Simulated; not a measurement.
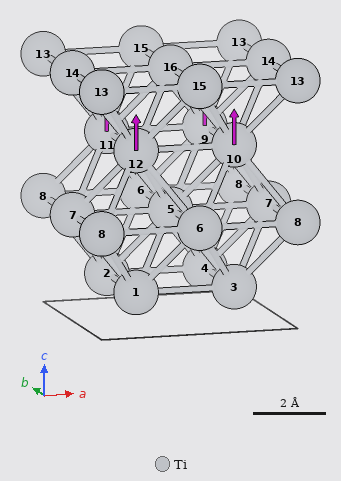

This is a constrained relaxation of a slab of composition Ti (cut from the Fm-3m phase). The starting structure is drawn; purple arrows show the displacements, magnified 10 times.

Style: ball-and-stick. Shown: the cell of the calculation, outlined in the plane, without the vacuum, slightly off an axis.

Case: clean slab, lower planes held. The slab is the (1 0 0) face of Ti. 8 atoms are held fixed.

Computed with DFT PBE+D3(BJ), scalar-relativistic, plane waves, PAW. (plane-wave cutoff 420 eV; k-point mesh 4 × 4 × 1; occupations gaussian; smearing width 0.1 eV; no spin polarisation; dipole correction; atoms relaxed in a fixed cell; force threshold 0.03 eV/Å; at most 70 steps)

Q: What did the optimiser do to the structure, and how much energy did it gain?

A: The largest moves, 0.10 Å, are those of Ti9, Ti10, Ti11 and Ti12. Ti9 goes along the normal (+c). The cell doesn't change. Some distances before and after: Ti10–Ti13 2.855 → 2.779 Å, Ti5–Ti10 2.855 → 2.930 Å. After 3 geometry steps the energy has fallen by 0.142 eV per cell of the calculation. The largest force component left free by the constraints goes from 0.67 to 0.0072 eV/Å.

A run of the PBE+D3(BJ) relaxation behind this (16 atoms in its input) needed 59 s of wall time on 4 threads of Intel Xeon at 2.7 GHz, with a peak memory of 1.7 GiB. Command: `dft run input.yaml --threads 4 --pin off --max-ram 10240MiB --backend cpu --events-out ev --progress --plain --runs-dir out`. The host was shared, and the program was a development build.
